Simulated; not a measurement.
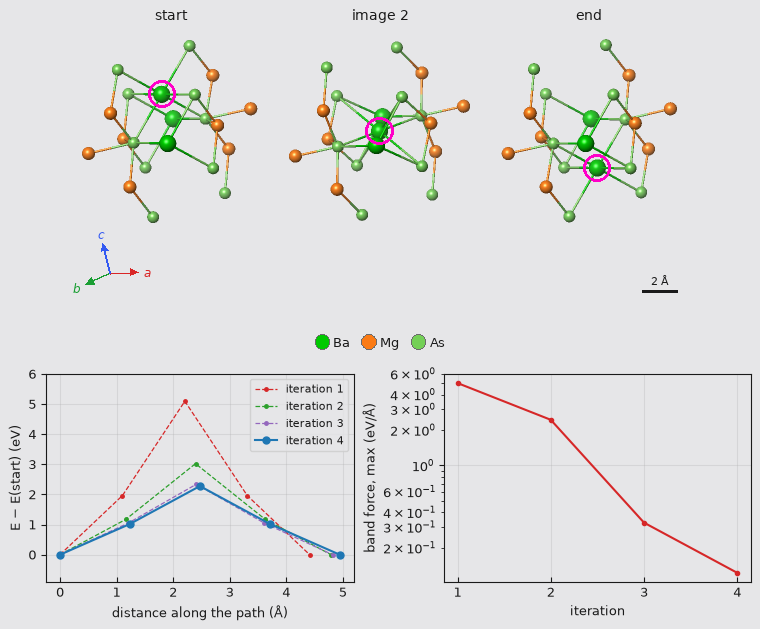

NEB run on a defect cell of composition Ba3Mg8As8 (cell charge −2) with a Ba vacancy (19 atoms in the cell). Images are numbered from 0 (start) to 4 (end). The plot follows the band through its iterations. A ball-and-stick model of the atoms within 5.3 Å of the middle of the path, seen from a free direction. The moving atom is ringed, with any periodic copies. Bonds to atoms that aren't drawn are left out.

Computed with DFT PBE, scalar-relativistic, plane waves, PAW. Settings: plane-wave cutoff 420 eV; k-point mesh 4 × 4 × 4; Gaussian smearing 0.05 eV; 3 movable images; climbing image; force threshold 0.05 eV/Å; iteration limit 5.

**Judge this run.**

The result isn't final. The run hit its time limit after 4 iterations, unconverged. The largest component of the band force went from 5 to 0.12 eV/Å. The barrier read from it is provisional: over the last two iterations the highest image moved from 3.02 eV to 2.28 eV. The first iteration put the highest image at 5.10 eV. The barrier is about 2.28 eV in both directions, with image 2 at the top; the ends have the same energy.

Limits of the set-up: the cell is charged, on a uniform background, and energies carry no finite-size correction.

The run took 31 min on 4 threads of Arm Neoverse V1 (shared host), peak memory 6.7 GiB.
